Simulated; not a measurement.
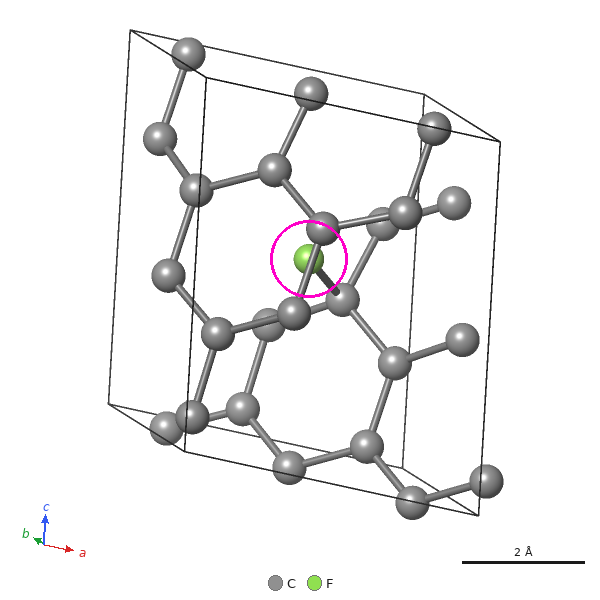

The image is a ball-and-stick drawing of a crystal, viewed slightly off an axis. The parallelepiped is the supercell. The host is C, in a cell of 18 sites, and the cell is neutral. A ring marks the defect's site.

Spot the defect.

Answer. An interstitial fluorine atom. It is bonded to one C at about 1.5 Å.

Level of theory: DFT PBE+D3(BJ), scalar-relativistic, plane waves, PAW. Settings were plane-wave cutoff 420 eV, k-mesh 1×1×1, Gaussian smearing of 0.01 eV, collinear spins.

Is a magnetic moment found?

Answer. Yes, a net moment of 1.0 μB per cell in this solution.

The atoms were relaxed in the host's cell with DFT PBE+D3(BJ), scalar-relativistic, plane waves, PAW.

Time and hardware: the PBE+D3(BJ) relaxation behind this took 6.2 s (wall time) on 4 threads of Intel Xeon 6975P-C (Granite Rapids). Shared machine; development build.
